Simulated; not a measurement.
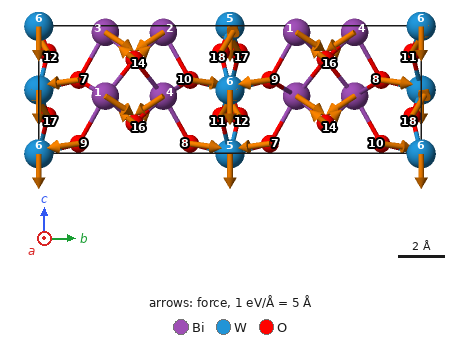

Starting geometry of solid Bi2WO6 (built on the database structure type) with the computed forces as orange arrows. The picture is a ball-and-stick view of the conventional cell (2 times the calculation's cell), seen along the a axis. Lengths and directions refer to the drawn axes.

Level of theory: DFT, r2SCAN, plane waves, PAW. Settings: plane-wave cutoff 500 eV; k-point mesh 4 × 4 × 4; occupations fermi dirac; smearing width 0.02 eV; no spin polarisation; cell and atoms relaxed; force threshold 0.005 eV/Å.

> Is this structure relaxed? If not, where do the atoms go?

It isn't relaxed: the largest force vector, on O atoms, is 0.40 eV/Å. The final displacements have little in common with the starting forces (cosine between the two patterns −0.18). The energy falls by 9.3 meV per atom in 8 accepted moves (11 points after the start). The largest force component goes from 0.31 to 0.0014 eV/Å. The pressure goes from −5.08 to 0.02 GPa. The line search rejected the trial steps at points 7, 9 of the run, counted from 0. At 1 point the geometry stayed and the basis and grid were re-selected for the new cell (energy shift of 0.4 meV per atom at most each time). The largest moves relative to the cell, 0.087 Å, are those of O atoms. Largest moves by element: O 0.087 Å, Bi 0.046 Å, W 0.015 Å. The drawn cell changes as follows: a 5.567 → 5.496 Å (−1.3 %), b 16.841 → 16.561 Å (−1.7 %), c 5.615 → 5.518 Å (−1.7 %); the volume changes by −4.6 %. Near-neighbour distances that change, for instance: O–W 2.243 → 2.171 Å, Bi–O 2.360 → 2.328 Å, Bi–O 2.278 → 2.247 Å, Bi–O 2.619 → 2.588 Å. Bond angles that change, for instance: O–Bi–O 85.1° → 81.6°, O–Bi–O 160.8° → 157.5°, W–O–W 155.6° → 158.4°. The space group stays Aea2 (No. 41).

The r2SCAN relaxation behind this (18 atoms in its input) took 56 s of wall time on one NVIDIA H100 GPU, with 2 threads of AMD EPYC 7R13 (Zen 3). The host was shared with other jobs. The program was a development build.
